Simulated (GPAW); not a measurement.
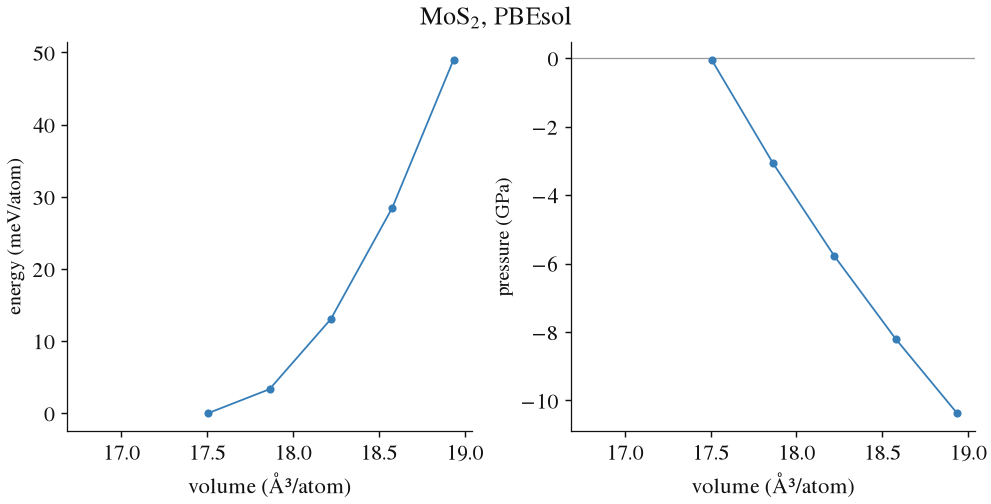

The figure shows the energy and pressure against volume for MoS₂, space group P6_3/mmc (No. 194).

Starting cell:
```
CELL_PARAMETERS angstrom
3.16900 0.00000 0.00000
-1.58450 2.74443 0.00000
0.00000 0.00000 12.32400
ATOMIC_POSITIONS crystal
Mo 0.66667 0.33333 0.75000
Mo 0.33333 0.66667 0.25000
S 0.66667 0.33333 0.37700
S 0.33333 0.66667 0.87700
S 0.66667 0.33333 0.12300
S 0.33333 0.66667 0.62300
```

Calculation (GPAW 26.7.0): PAW DFT in plane waves, on a grid or in atomic orbitals, no spin polarisation; energies at scaled volumes of the given cell, shape and fractions fixed, counted from the fit's minimum, third-order Birch-Murnaghan fit. Level: PBEsol.

- k mesh: 10×10×3
- occupations: Fermi–Dirac
- smearing width: 0.05 eV
- potentials: PAW data sets made by gpaw setup for the functional
- wave cutoff: 600 eV
- program settings: basis pw

The points at volume 16.79 Å³/atom and 17.15 Å³/atom are left out of the plot. What values does the calculation give there?

```tsv
volume (Å³/atom)	energy (meV/atom)	pressure (GPa)
16.79	15.55	7.08
17.15	3.80	3.32
```

Keep in mind: the atomic fractions, and in a volume scan the shape, are frozen while scaling, which makes layered, chain and framework solids too stiff.

Run time: the PBEsol equation of state behind this (6 atoms in its input) took 3.9 min (wall time) on 4 MPI ranks of Arm Neoverse V1. The host was shared, so the time is rough.
